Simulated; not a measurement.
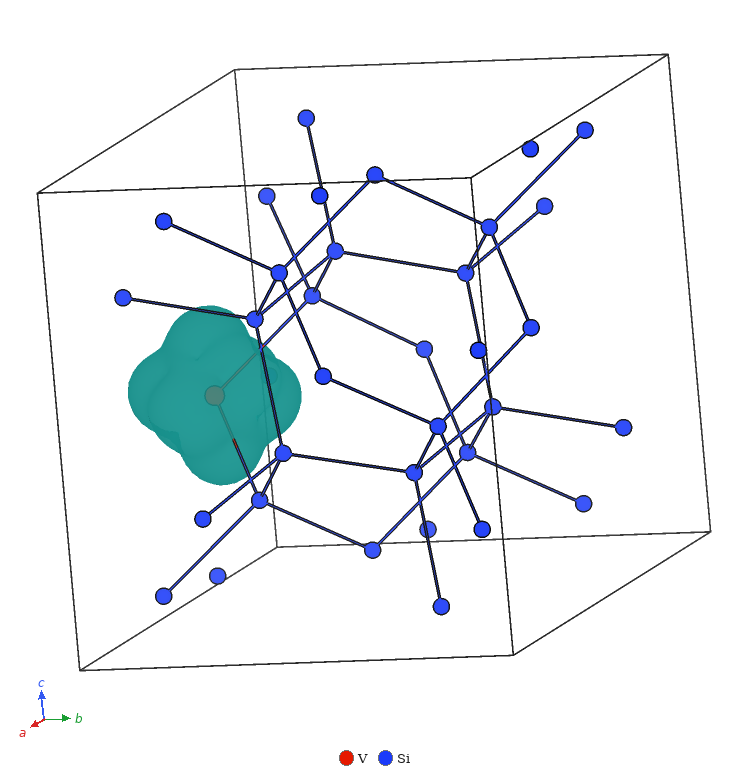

Figure 1: VSi35 (cell charge −1, with a compensating background) (cell with a defect). Isosurface of the magnetisation density (up minus down) at +0.03 e/Å³ (teal), seen slightly off an axis. Sticks mark near contacts.

Spin-polarised.

Theory: DFT PBE, scalar-relativistic, plane waves, PAW.

```yaml
crystal:
  lattice:
    - [-5.77692, 3.33531, -6.36502]
    - [5.77692, 3.33531, -6.36502]
    - [0.00000, -6.67061, -6.36502]
  atoms:
    - { symbol: V, position: [0.42464, 0.09098, 0.42427] }
    - { symbol: Si, position: [0.75609, 0.09140, 0.08993] }
    - { symbol: Si, position: [0.09038, 0.42261, 0.42445] }
    - { symbol: Si, position: [0.75604, 0.75695, 0.42436] }
    - { symbol: Si, position: [0.42479, 0.42255, 0.09010] }
    - { symbol: Si, position: [0.09045, 0.09139, 0.75559] }
    - { symbol: Si, position: [0.75680, 0.42329, 0.75638] }
    - { symbol: Si, position: [0.09050, 0.75708, 0.09011] }
    - { symbol: Si, position: [0.42477, 0.75687, 0.75577] }
    - { symbol: Si, position: [0.03356, 0.03298, 0.36605] }
    - { symbol: Si, position: [0.36641, 0.03298, 0.03326] }
    - { symbol: Si, position: [0.70335, 0.36994, 0.36646] }
    - { symbol: Si, position: [0.36642, 0.70024, 0.36602] }
    - { symbol: Si, position: [0.03474, 0.36736, 0.03437] }
    - { symbol: Si, position: [0.70336, 0.03342, 0.70299] }
    - { symbol: Si, position: [0.36687, 0.36994, 0.70303] }
    - { symbol: Si, position: [0.70079, 0.70128, 0.03429] }
    - { symbol: Si, position: [0.03470, 0.70130, 0.70038] }
    - { symbol: Si, position: [0.29643, 0.96311, 0.29614] }
    - { symbol: Si, position: [0.63158, 0.96618, 0.96627] }
    - { symbol: Si, position: [0.96662, 0.29816, 0.29929] }
    - { symbol: Si, position: [0.63158, 0.63322, 0.29919] }
    - { symbol: Si, position: [0.29964, 0.29815, 0.96632] }
    - { symbol: Si, position: [0.96663, 0.96620, 0.63121] }
    - { symbol: Si, position: [0.63166, 0.29825, 0.63127] }
    - { symbol: Si, position: [0.96553, 0.63208, 0.96513] }
    - { symbol: Si, position: [0.29962, 0.63321, 0.63120] }
    - { symbol: Si, position: [0.90721, 0.90967, 0.24266] }
    - { symbol: Si, position: [0.24307, 0.90967, 0.90684] }
    - { symbol: Si, position: [0.58122, 0.24764, 0.24054] }
    - { symbol: Si, position: [0.24305, 0.57381, 0.24272] }
    - { symbol: Si, position: [0.91009, 0.24165, 0.90958] }
    - { symbol: Si, position: [0.58121, 0.90728, 0.58093] }
    - { symbol: Si, position: [0.24098, 0.24777, 0.58074] }
    - { symbol: Si, position: [0.57507, 0.57646, 0.90966] }
    - { symbol: Si, position: [0.90996, 0.57658, 0.57467] }
```

**Which atoms carry the moments, and with what signs?**

The largest spin moments sit on V: +1.5 μB in one cell of 36 atoms: a single local moment. The cell of the calculation (36 atoms) carries 2.0 μB of net spin moment.

Cost: the PBE relaxation behind this (36 atoms in its input) took 73 s on 4 threads of Arm Neoverse V2, with a peak memory of 2.1 GiB. Launch command: `dft run input.yaml --threads 4 --pin off --max-ram 10240MiB --backend cpu --events-out ev --progress --plain --runs-dir out`. The host was shared, so the time is rough. The program was a development build.
